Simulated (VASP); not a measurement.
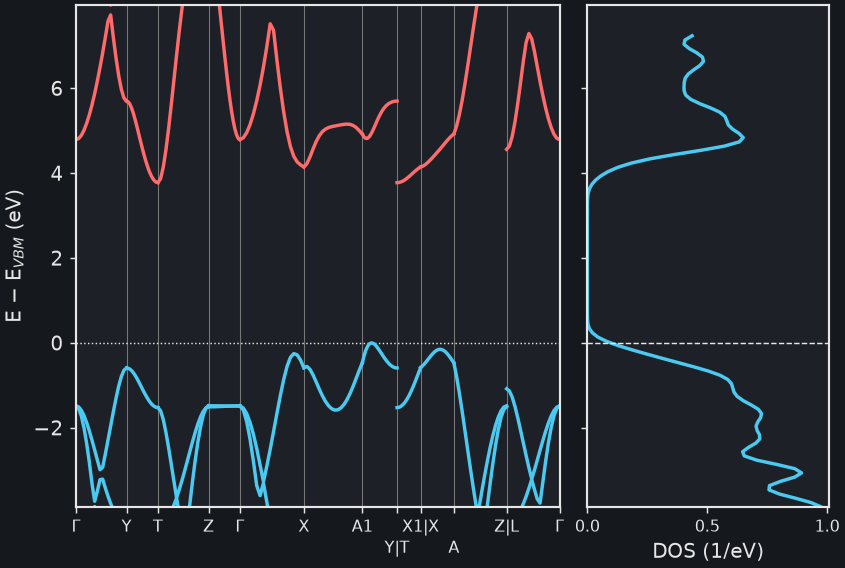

Band structure and density of states. Energies are counted from the top of the valence band. The DOS curve is built from the levels of the k mesh with Gaussians 0.55 eV wide, which also blur the band edges; ripples of that width can come from the mesh.

System: BN, space group Fmm2 (No. 42), 2 atoms in the primitive cell; a = 4.11 Å, b = 2.50 Å, c = 3.71 Å, α = 80.29°, β = 36.85°, γ = 62.86°.

Method: PBE, VASP PAW PBE potentials, release 64 (N, B), no spin polarisation, no spin-orbit coupling, 12×12×12 k mesh, 520 eV cutoff (VASP).

Question: What does the band structure say about the gap?

Answer: A wide-gap semiconductor or insulator. The gap along this path is 3.78 eV and indirect, from the valence-band top between A1 and Y to the conduction-band bottom at T; the smallest direct gap is 4.55 eV, between Γ and X.

Question: What are the direct gaps at T, A and Y?

Answer: The direct gaps are 5.30 eV at T, 5.40 eV at A and 6.29 eV at Y.

Question: Where is the tallest peak of the filled states in the window?

Answer: Within the window shown, the tallest peak of the filled states lies 3.1 eV under the valence-band top, at about 0.89 states per eV and cell.

LDA, GGA and most meta-GGA functionals understate gaps. The cell is at 3 GPa in this functional. The usual form of BN is layered hexagonal. The cell was derived from a database entry in an earlier step, so it needn't be the measured one. In reduced coordinates of the cell that was run, Y is (−0.5, −0.5, 0), T is (−1, −0.5, −0.5), Z is (−0.5, 0, −0.5), X is (0, −0.366, −0.366), A1 is (−0.5, −0.699, −0.199), X1 is (−1, −0.634, −0.634), A is (−0.5, −0.301, −0.801) and L is (−0.5, −0.5, −0.5).

Timing: the PBE band structure behind this (2 atoms in its input) needed 2.7 min (wall time) on one MPI rank of AMD EPYC 7571. Launch command: `mpirun -np 1 vasp_std > vasp.out`. The host was shared, so the time is rough.
